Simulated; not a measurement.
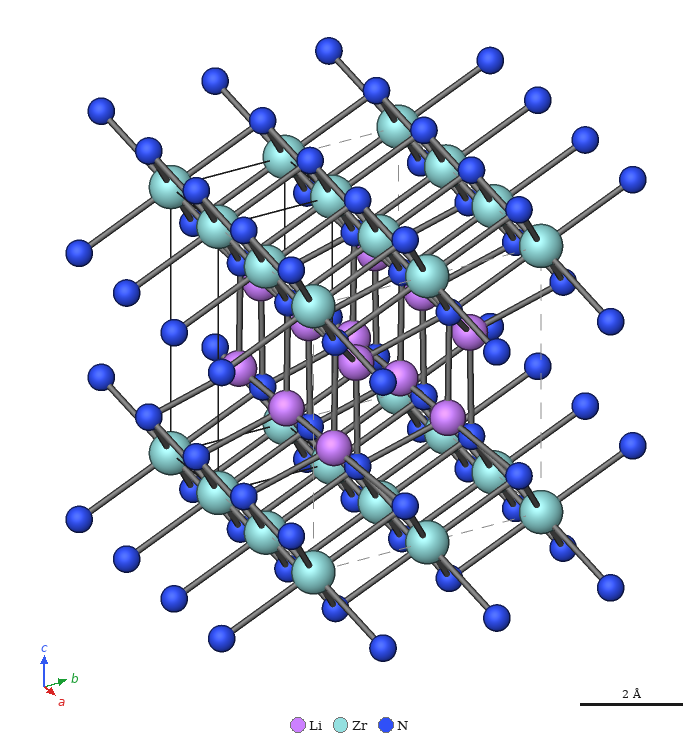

Crystal structure, ball-and-stick style, seen slightly off an axis. Solid lines give the unit cell, repeated here 3×2×1 times. A few atoms beyond the faces are included.

Cell parameters: a = 3.278 Å, b = 3.278 Å, c = 5.434 Å, α = 90.00°, β = 90.00°, γ = 120.00°.

Bond cut-offs: Li–N up to 2.59 Å, N–Zr up to 2.83 Å (cut-off distances).

The composition is Li2ZrN2.

Which atoms are bonded to Li?

Four N in a distorted tetrahedral arrangement at about 2.0 to 2.2 Å. Not all metal-metal contacts are counted.

What surrounds each Zr atom?

Six N in an octahedral arrangement at about 2.2 Å. Not all metal-metal contacts are counted.

Describe the connectivity.

With all bonds counted the structure is a three-dimensional framework. Leaving out the bonds to Li, what remains is ZrN2 layers parallel to (001).

Which higher symmetry does the arrangement come close to?

Strictly the space group is Cm (No. 8, within 0.01 Å). It is a distorted form of a primitive hexagonal structure, space group P-3m1 (No. 164) within 0.25 Å: CaAl₂Si₂ type.

The structure comes from a structure listed in the Materials Project. The cell was then strained or its atoms displaced on purpose. The program was used for an electronic-structure calculation on it.

Timing: the PBEsol single point behind this (5 atoms in its input) took 5.4 s on one thread (processor not recorded). Command: `dft run input.yaml --threads 1 --pin off --max-ram 1228MiB --backend cpu --events-out ev --progress --plain --runs-dir out`. The program was a development build.
